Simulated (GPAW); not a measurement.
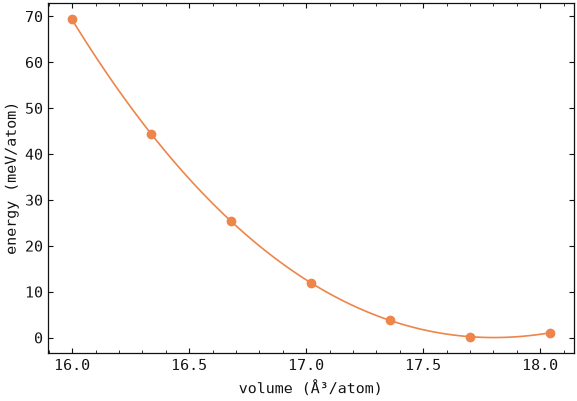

The plot gives the computed energy against volume for Ti, space group P6/mmm (No. 191).

Cell as given: a = 4.567 Å, b = 4.567 Å, c = 2.826 Å, α = 90.00°, β = 90.00°, γ = 120.00°; 3 atoms.

Calculation (GPAW 26.7.0): PAW DFT in plane waves, on a grid or in atomic orbitals, no spin polarisation; energies at scaled volumes of the given cell, shape and fractions fixed, counted from the fit's minimum, third-order Birch-Murnaghan fit. Level: vdW-DF.

- k mesh: 5×5×7
- occupations: Fermi–Dirac
- smearing width: 0.05 eV
- potentials: GPAW PAW data sets (gpaw data 1.2.1)
- wave cutoff: 600 eV
- program settings: basis pw

This calculation gives: equilibrium volume 17.80 Å³/atom and bulk modulus 104 GPa.

Now the level changes from vdW-DF to vdW-DF-cx. Predict the effect.

The equilibrium volume falls from 17.80 to 16.76 Å³/atom (−5.8 %) and the bulk modulus rises from 104 to 115 GPa (+11 %).

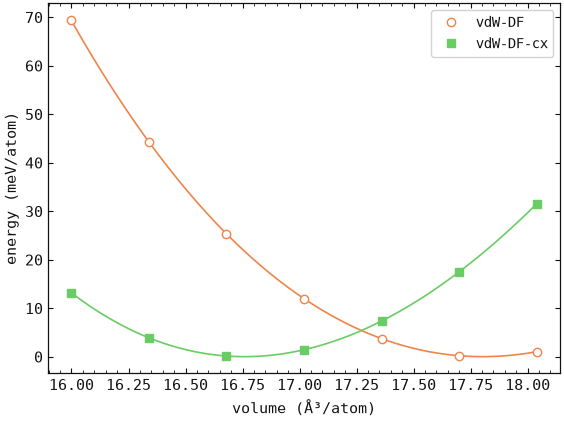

The two results together.

For both, limits of the calculation: the atomic fractions, and in a volume scan the shape, are frozen while scaling, which makes layered, chain and framework solids too stiff.

V0 and the bulk modulus come from third-order Birch–Murnaghan fits.

Wall-clock times with 3 atoms in the input: vdW-DF equation of state, 3.4 min; vdW-DF-cx equation of state, 3.7 min. They ran on one thread of Arm Neoverse V1. Each time covers all that its run computed. The hosts were shared with other jobs.
